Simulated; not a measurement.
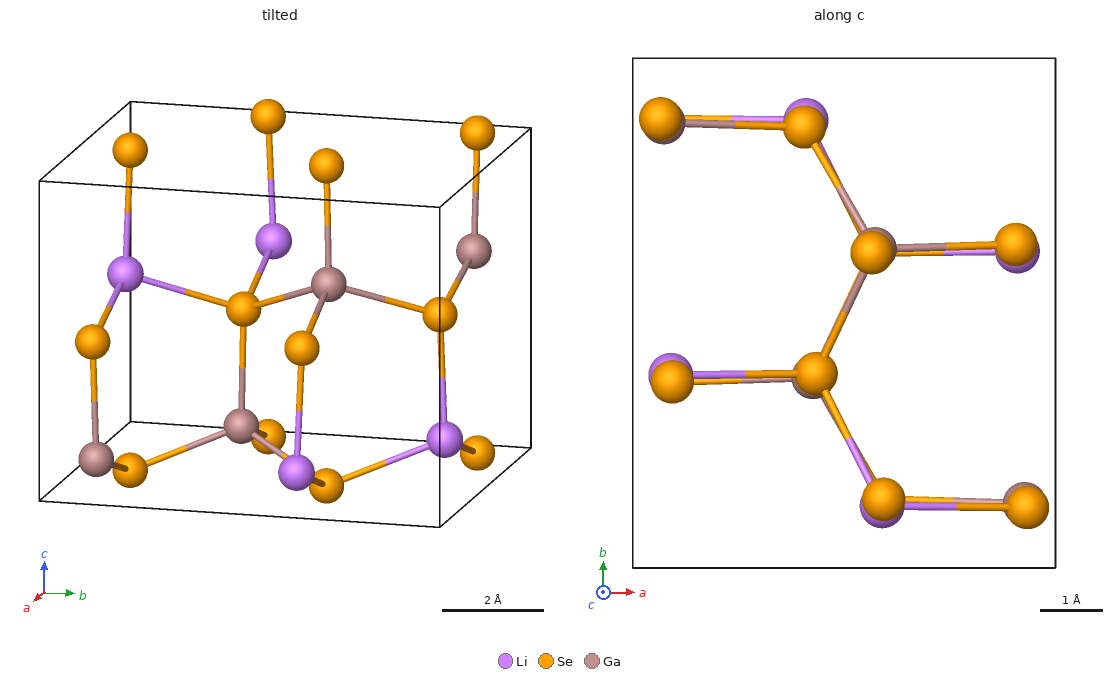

Structure drawing (ball-and-stick), viewed slightly off an axis and along the c axis. Atoms at the boundary of the conventional unit cell (the box) are drawn once for each face, edge or corner they touch. Cell: a = 6.86 Å, b = 8.27 Å, c = 6.56 Å, α = 90.00°, β = 90.00°, γ = 90.00°.

About the cell: it is a structure as deposited in the Crystallography Open Database, scaled to 101.3 % of the listed volume, and it is unrelaxed. It was run through an electronic-structure code as a DFT input.

> Caption:

The material is LiGaSe$_{2}$. The lattice is primitive orthorhombic and the space group Pna2_1 (No. 33). The cell comprises 4 formula units: 4 Li, 4 Ga, 8 Se. Around each Li lie four Se in a tetrahedral arrangement at about 2.5 to 2.6 Å. The neighbours of Se are two Li and two Ga in a distorted tetrahedral arrangement (about 2.5 to 2.6 Å to Li, 2.4 Å to Ga). About every Ga there are four Se in a tetrahedral arrangement at about 2.4 Å. The bonds build a three-dimensional framework.

All computed values are from the program, DFT, PAW plane waves, r2SCAN. Settings: 500 eV cutoff, a 4×3×4 k-point grid, Gaussian smearing of 0.2 eV, no spin polarisation.

> Classify it as metallic or gapped, with the value.

A semiconductor at this level, with a gap of 2.78 eV on the k-mesh.

> Give the Bader charge of each element.

Li +0.88 e; Ga +1.12 e; Se -1.00 e.

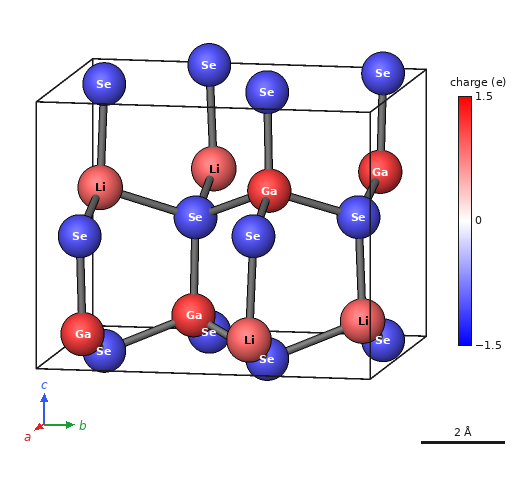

The atoms coloured by those charges. The run's cell of 16 atoms is drawn.

> Does the calculation find this structure at rest?

No. The largest force is 0.06 eV/Å, on Li. The pressure is 0.3 GPa, so the cell would expand.

Time and hardware: the run behind this (16 atoms in its input) needed 6.1 min (wall time) on one thread (processor not recorded). The program was a development build.
